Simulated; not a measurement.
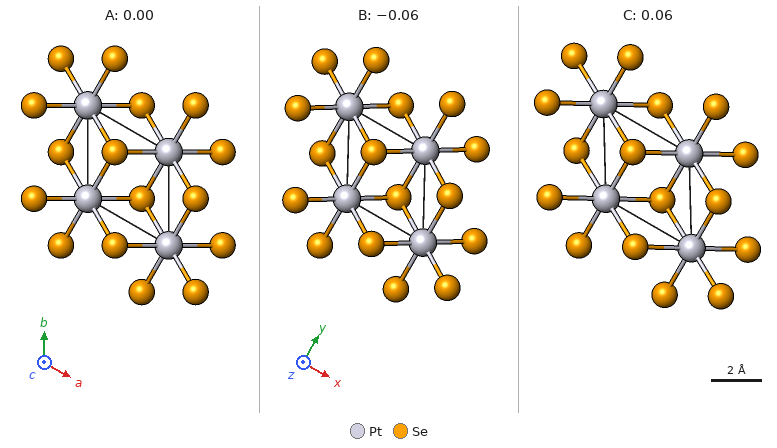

Energy scan for solid PtSe2 (P-3m1), in which the cell is strained along x alone, with the atoms kept at their fractional coordinates. x, y and z are the Cartesian axes of the input. The picture is a ball-and-stick view of the cell of the calculation, seen along the c axis.

Theory: DFT PBE, scalar-relativistic, plane waves, PAW. (plane-wave cutoff 420 eV; k-point mesh 12 × 12 × 4; occupations gaussian; smearing width 0.05 eV; no spin polarisation). Energies (free energies at the smearing named) are counted from the relaxed crystal.

Q: Order these geometries by energy, lowest first.

A: Lowest first: A (the strain 0.00, 0.0 meV/atom), C (the strain 0.06, 45.5 meV/atom), B (the strain −0.06, 58.9 meV/atom). Over the whole scan: the lowest computed point lies at the strain 0.00 (0.0 meV/atom). At the ends of the scan the energy is 58.9 meV/atom (−0.06) and 45.5 meV/atom (0.06). The curvature at zero strain, (1/V) d²E/dε², is about 170 GPa; it is C₁₁ with clamped ions. The distortion takes the space group from P-3m1 to C2/m. At the strain −0.06 the cell of the drawing goes a 3.752 → 3.527 Å, b 3.752 → 3.697 Å, γ 120.0° → 118.5°.

Limits of the set-up: layers or molecules are held without a dispersion correction, so any spacing between them is unreliable.

Run times: 10 of the runs behind this (PBE single point; inputs of 3 atoms) took 9.5 to 21 s of wall time each (median 17 s), on one thread of Intel Xeon Platinum 8259CL (Skylake/Cascade Lake). Launch command: `dft run input.yaml --threads 1 --pin off --max-ram 2560MiB --backend cpu --events-out ev --progress --plain --runs-dir out`. The hosts were shared, so the times are rough. The program was a development build.
